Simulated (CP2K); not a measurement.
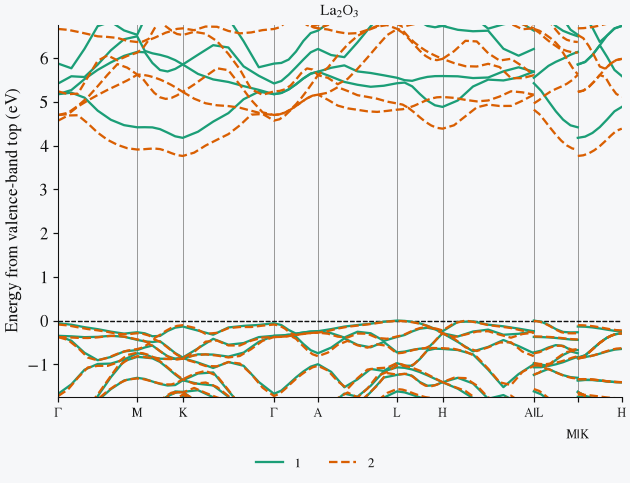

Band structures of La₂O₃, space group P-3m1 (No. 164), 5 atoms in the cell (a = 3.931 Å, c = 6.112 Å (hexagonal axes)), by two methods on the same cell. Each is counted from its own valence-band top.

Which curve is which? The methods: PBEsol, r2SCAN.

Answer. 1 is r2SCAN; 2 is PBEsol. r2SCAN gives a gap of 4.18 eV along the path and PBEsol gives a gap of 3.76 eV along the path.

Settings. r2SCAN: GTH_POTENTIALS La GTH-PBE-q11, O GTH-PBE-q6; DZVP-MOLOPT-SR-GTH basis, no spin polarisation, no spin-orbit coupling, 8×8×5 k mesh, Fermi-Dirac smearing of 0.05 eV (CP2K 2026.2). PBEsol: GTH_POTENTIALS La GTH-PBE-q11; POTENTIAL_UZH O GTH-PBE-q6; TZVP-MOLOPT-SR-GTH, TZVP-MOLOPT-PBE-GTH basis, no spin polarisation, no spin-orbit coupling, 8×8×5 k mesh, Fermi-Dirac smearing of 0.026 eV (CP2K).

Bands are joined in order of energy. The potentials were made for another functional. The basis of atomic orbitals isn't converged, which shifts gaps and empty levels. Spin-orbit coupling is left out, which matters for La. Semilocal functionals put the empty 4f levels of La too low. LDA, GGA and most meta-GGA functionals understate gaps. The cell is a database's computed one.

Wall times with 5 atoms in the input: PBEsol band structure, 77 s; r2SCAN band structure, 3 min. They ran on 4 MPI ranks of Arm Neoverse V1. Launch command: `OMP_NUM_THREADS=1 mpirun -n 4 cp2k.psmp -i la2o3_bands.inp -o la2o3_bands.out`. This isn't a like-for-like benchmark. The hosts were shared, so the times are rough.
